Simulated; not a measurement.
Consider K2Se.

Input file:

```
crystal:
  lattice:
    - [0.0, 3.7596514853, 3.7596514853]
    - [3.7596514853, 0.0, 3.7596514853]
    - [3.7596514853, 3.7596514853, 0.0]
  atoms:
    - { symbol: Se, position: [0.0, 0.0, 0.0] }
    - { symbol: K, position: [0.75, 0.75, 0.75] }
    - { symbol: K, position: [0.25, 0.25, 0.25] }
hamiltonian:
  xc: lda
  pseudopotentials: { kind: paw }
kpoints:
  mp_grid: { grid: [6, 6, 6] }
scf:
  occupations: { method: fermi_dirac, width: 0.05 }
output:
  forces: true
  stress: true
  eigenvalues: true
  write_density: true
  write_potential: true
  elf: true
  volumetric_format: npy
```

Launched as:

```sh
dft run input.yaml --threads 2 --pin off --max-ram 5632MiB --backend cpu --events-out ev --progress --plain --runs-dir out
```

Below, planes, directions and counts refer to the conventional cell (a = 7.52 Å, b = 7.52 Å, c = 7.52 Å, α = 90.00°, β = 90.00°, γ = 90.00°).

Space group Fm-3m.

Method: Kohn-Sham DFT of a periodic cell, LDA, built-in PAW.

**Predict the valence pseudo-density and electron localisation function between the atoms.**

K–Se (3.26 Å): ρ is about 0.11 e/Å³ halfway, with its minimum of 0.1 e/Å³ about 1.5 Å from K; the ELF is about 0.20 at the midpoint and 0.05 at its lowest between the atoms (a closed-shell, largely ionic contact).

**Does the calculation make it a metal, or give it a gap?**

It is gapped, with a Kohn–Sham gap of 2.0 eV at the computed k-points (the band edges may lie off the mesh, which would make the gap smaller).

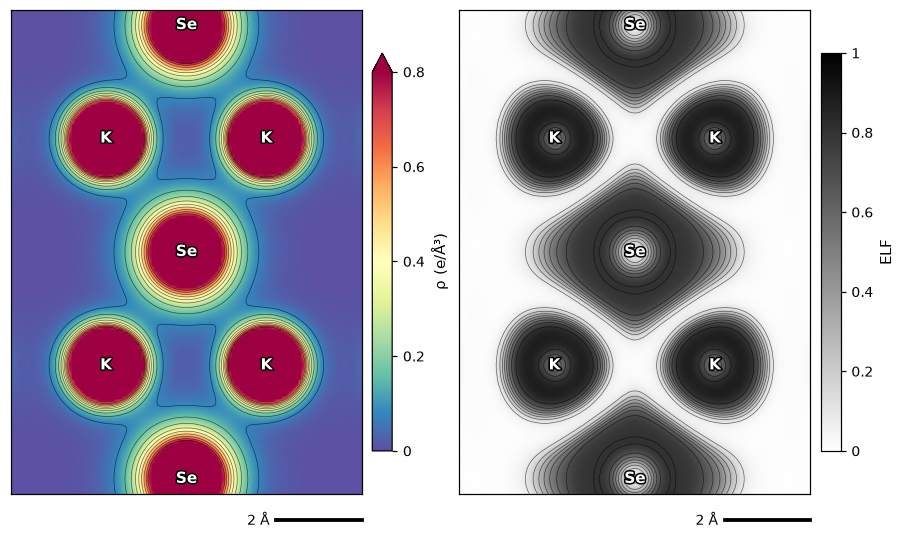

Computed valence pseudo-density and electron localisation function on the (101) plane of the conventional cell, in this order. 

In a PAW calculation such maps are meaningful between the atoms, not at the nuclei.

Run time: the LDA single point behind this (3 atoms in its input) took 2 s of wall time on 2 threads of Intel Xeon Platinum 8375C (Ice Lake), with a peak memory of 0.39 GiB. The host was shared with other jobs. The program was a development build.
